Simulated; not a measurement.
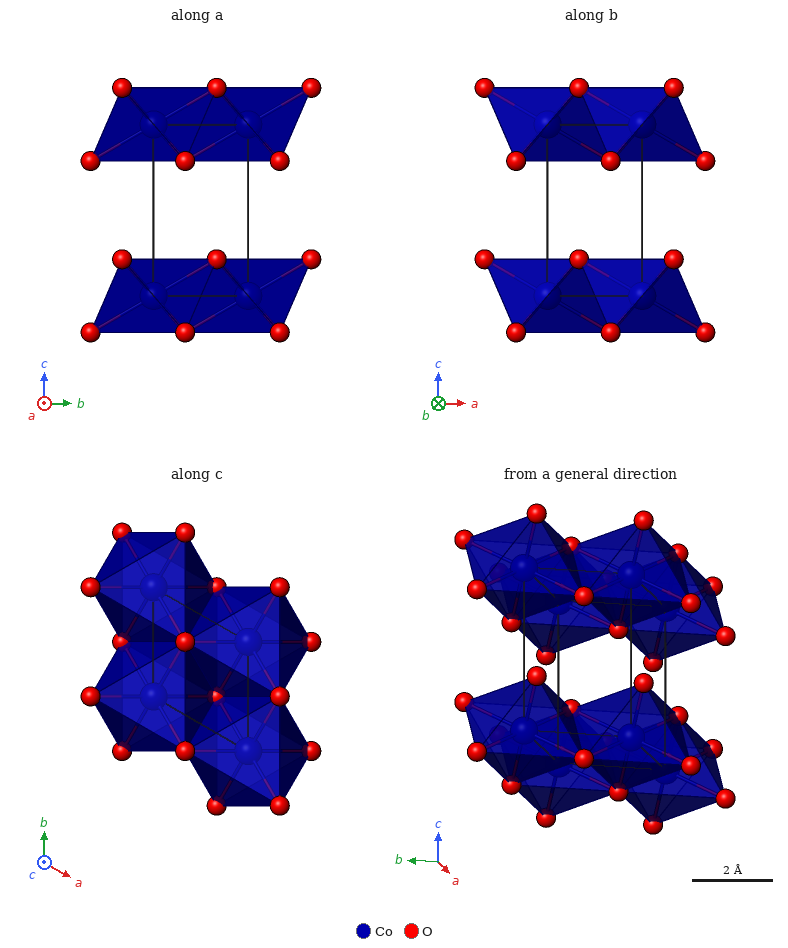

This polyhedral model is shown along the a axis, along the b axis, along the c axis and from a general direction. The conventional unit cell is outlined; an atom on or near a face, edge or corner is repeated at each equivalent position. A few atoms beyond the faces are included.

Pairs joined by sticks: Co–O up to 2.31 Å (cut-off distances).

The composition is CoO$_{2}$.

### What is the name of this structure type?

Cadmium iodide (CdI₂, 1T) type.

### How many neighbours does O have, and of what kind?

Each O has three Co in a trigonal pyramidal arrangement at about 1.8 Å.

### What kind of network do the bonds form?

The contacts within bonding distance build CoO2 layers parallel to (001).

### What shapes are drawn, and how do they link up?

The polyhedra are CoO6 octahedra; they share edges.

It goes back to a structure based on an entry of the Crystallography Open Database. The cell was then strained or its atoms displaced on purpose. It was set up as input for a calculation with the program.

Timing: the r2SCAN fixed-volume relaxation behind this (3 atoms in its input) was stopped at its time limit after 4.5 min of wall time on one thread (processor not recorded). The program was a development build.
